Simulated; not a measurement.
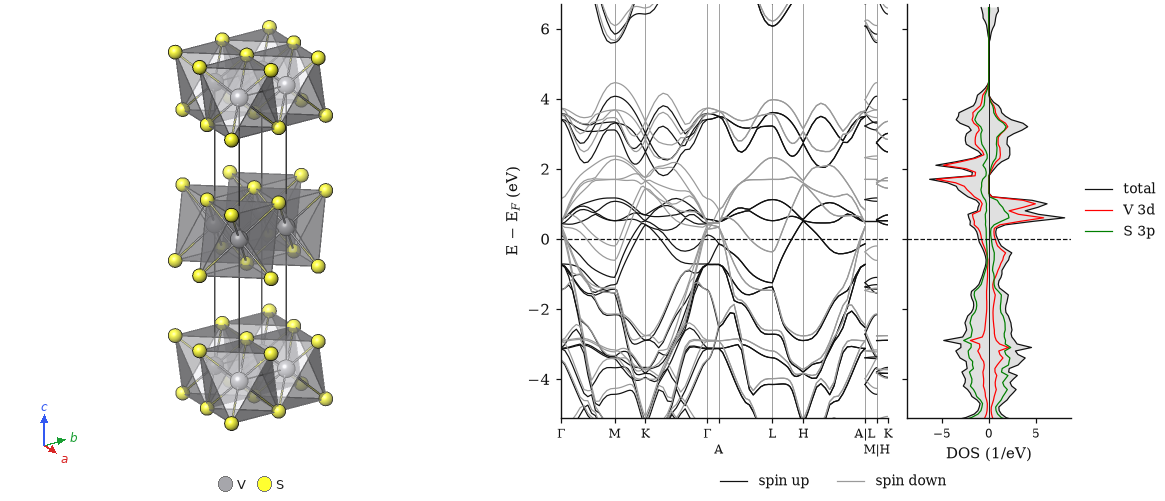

Write a caption that states what the plot shows.

Band structure and density of states of VS₂, space group P6_3/mmc (No. 194), 6 atoms in the cell, beside the structure. Computed with an electronic-structure code: DFT r2SCAN, scalar-relativistic, plane waves, PAW, spin-polarised, 12×12×4 k mesh, 500 eV cutoff. Energies are counted from the Fermi level. The partial curves are projected on Löwdin-orthogonalised atomic shells. Spin-down states are drawn negative.

A metal: 2 spin-up and 6 spin-down bands cross the Fermi level along this path. Bands cross the Fermi level on Γ–M, M–K, K–Γ, Γ–A, A–L, L–H and H–A, and not on L–M and H–K. At Γ the nearest levels lie 0.71 eV below and 0.11 eV above the Fermi level. The density of states at the Fermi level is about 2.1 per eV and cell (mean within 0.25 eV), or 0.34 per atom.

The run may have settled in a state above the lowest, so this need not be the ground state.

The r2SCAN single point behind this (6 atoms in its input) took 2.6 min of wall time on one thread of Intel Xeon 6975P-C (Granite Rapids), with a peak memory of 1.1 GiB. The host was shared, so the time is rough. The program was a development build.
